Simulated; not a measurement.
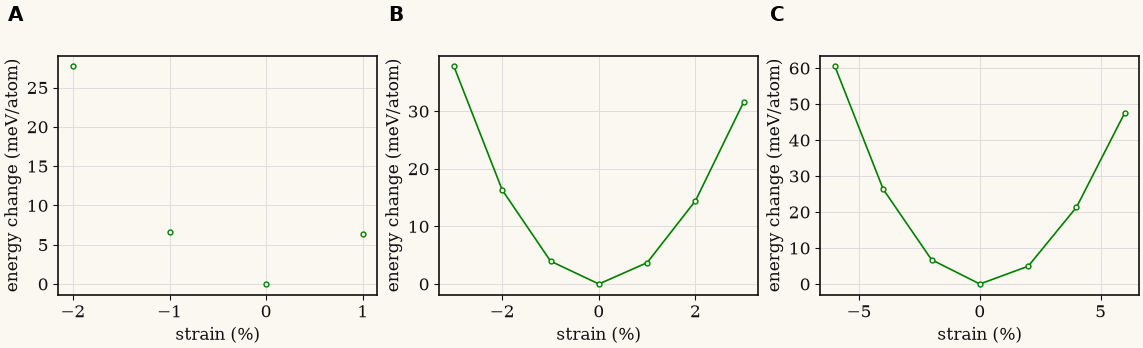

Each panel shows the energy change against strain for one of these solids: BW₂, I4/mcm (No. 140), 12.3 Å³/atom, strain kind uniaxial c; Be₅Au, F-43m (No. 216), 9.4 Å³/atom, strain kind isotropic; HfGeS, P4/nmm (No. 129), 17.4 Å³/atom, strain kind isotropic.

Computed with an electronic-structure code: energy, stress and cell of a relaxed crystal along a series of strains, atoms and what the cell freedom names relaxed within the symmetry; stress is positive in compression; plane waves with PAW datasets, Γ-centred k mesh; energies extrapolated to zero smearing. Level: r2SCAN, no spin polarisation.

Question: Which panel belongs to which solid?

Answer: A is HfGeS (energy change from 0.00 meV/atom to 27.69 meV/atom); B is Be₅Au (energy change from 0.00 meV/atom to 37.77 meV/atom); C is BW₂ (energy change from 0.00 meV/atom to 60.47 meV/atom).

For BW₂, limits of the calculation: given cell holds a small stress on this mesh.

Cost: 18 timed runs behind this (inputs of 6 to 12 atoms) took 13 s to 5.9 min of wall time each (median 79 s), on one thread of various AMD EPYC, Arm Neoverse and Intel Xeon processors. The hosts were shared, and the program was a development build.
